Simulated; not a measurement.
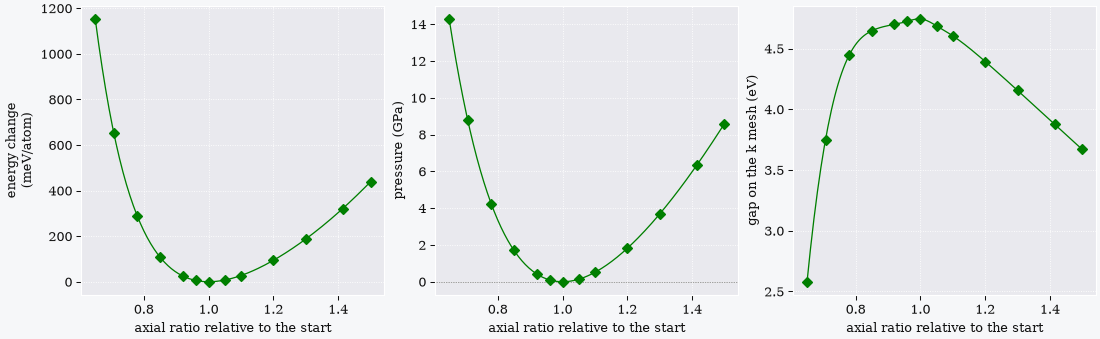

Plotted: energy change, pressure and gap on the k mesh against relative axial ratio for KCaCl₃, space group Pm-3m (No. 221).

Starting cell:
```yaml
crystal:
  lattice:
    - [5.30577, 0.00000, 0.00000]
    - [0.00000, 5.30577, 0.00000]
    - [0.00000, 0.00000, 5.30577]
  atoms:
    - { symbol: K, position: [0.00000, 0.00000, 0.00000] }
    - { symbol: Ca, position: [0.50000, 0.50000, 0.50000] }
    - { symbol: Cl, position: [0.00000, 0.50000, 0.50000] }
    - { symbol: Cl, position: [0.50000, 0.00000, 0.50000] }
    - { symbol: Cl, position: [0.50000, 0.50000, 0.00000] }
```

Calculation: deformation of a crystal at fixed volume, lengths along the axis scaled against those across it, fractional coordinates fixed, by plane-wave density functional theory with PAW datasets, free energies less that of the undisturbed cell, pressure positive in compression; scalar-relativistic. Level: PBEsol, no spin polarisation.

```
       setting                              value
   wave cutoff                             420 eV
        k mesh                              6×6×6
   occupations                           Gaussian
smearing width                            0.05 eV
       k shift             (0, 0, 0) (mesh steps)
         start                            relaxed
          path                         tetragonal
axis direction  (0, 0, 1) (Cartesian unit vector)
```

### Where is the energy change lowest, and are there other minima?

The lowest computed point is at relative axial ratio 1.000 (0 meV/atom), in a single well.

### How does the pressure vary with relative axial ratio?

It goes from 14.3 GPa at relative axial ratio 0.650 to 8.6 GPa at 1.500, not monotonically, with a low of 0.0 GPa at 1.000.

### What happens to the gap?

It stays open and runs from 2.580 eV at relative axial ratio 0.650 to 3.669 eV at 1.500, with its largest value, 4.744 eV, at 1.000.

Time and hardware: 13 of the runs behind this (PBEsol single point; inputs of 5 atoms) needed 20 to 39 s of wall time each (median 34 s), on one thread of Intel Xeon at 2.5 GHz (Skylake/Cascade Lake). Launch command: `dft run input.yaml --threads 1 --pin off --max-ram 2560MiB --backend cpu --events-out ev --progress --plain --runs-dir out`. The hosts were shared, so the times are rough. The program was a development build.
